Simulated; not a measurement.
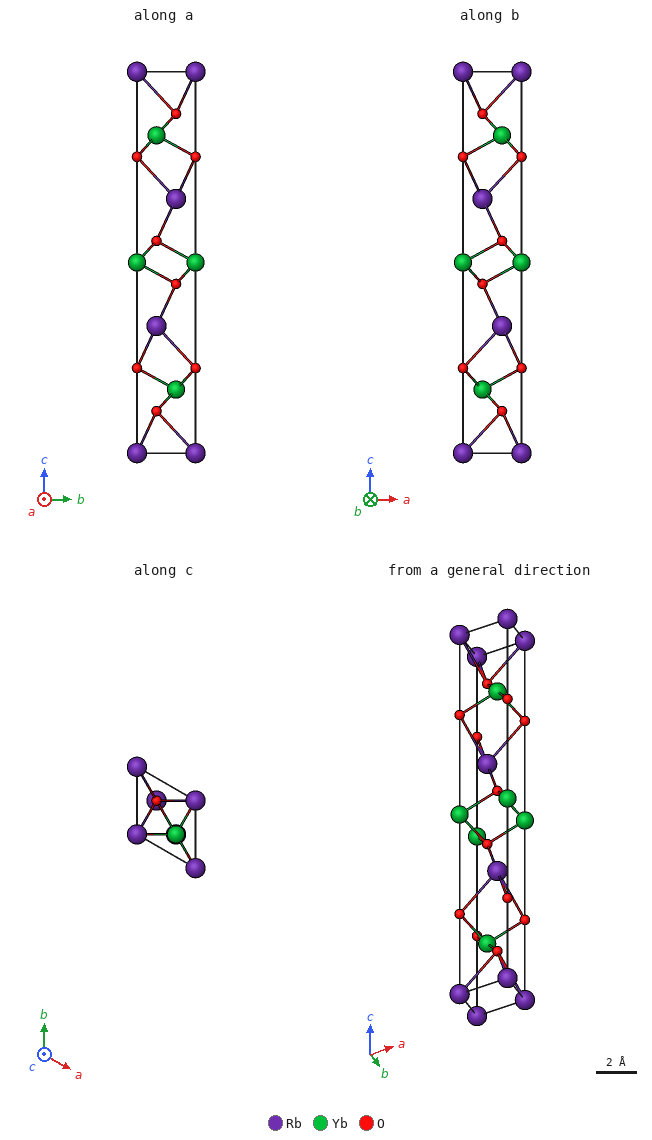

Shown here is a ball-and-stick view of the crystal, taken along the a axis, along the b axis, along the c axis and from a general direction. The conventional unit cell is outlined; an atom on or near a face, edge or corner is repeated at each equivalent position.

Size of the cell: a = 3.410 Å, b = 3.410 Å, c = 19.240 Å, α = 90.00°, β = 90.00°, γ = 120.00°.

Pairs joined by sticks: O–Rb up to 3.65 Å, O–Yb up to 2.83 Å (cut-off distances).

### Read off the composition.

RbYbO$_{2}$. The cell holds 3 Rb, 3 Yb, 6 O, counting shared atoms by their share.

### Give the crystal system and centring.

Rhombohedral (trigonal R) lattice; the crystal system is trigonal.

### Assign the space group.

R-3m (No. 166), with Rb on 3a, Yb on 3b and O on 6c.

### Describe the connectivity.

With all bonds counted the structure is a three-dimensional framework. Leaving out the bonds to Rb, what remains is YbO2 layers parallel to (001).

Provenance: a structure as deposited in the Crystallography Open Database. Earlier steps of the study may have refined or changed the cell and positions. An electronic-structure calculation with the program was run on it.

At this level of theory the cell isn't at rest (compressed, at 6 GPa and force components up to 0.8 eV/Å), so its distances can differ from those at equilibrium, the more so the softer the solid.

Run time: the run behind this (4 atoms in its input) took 62 s (wall time) on one thread (processor not recorded). The program was a development build.
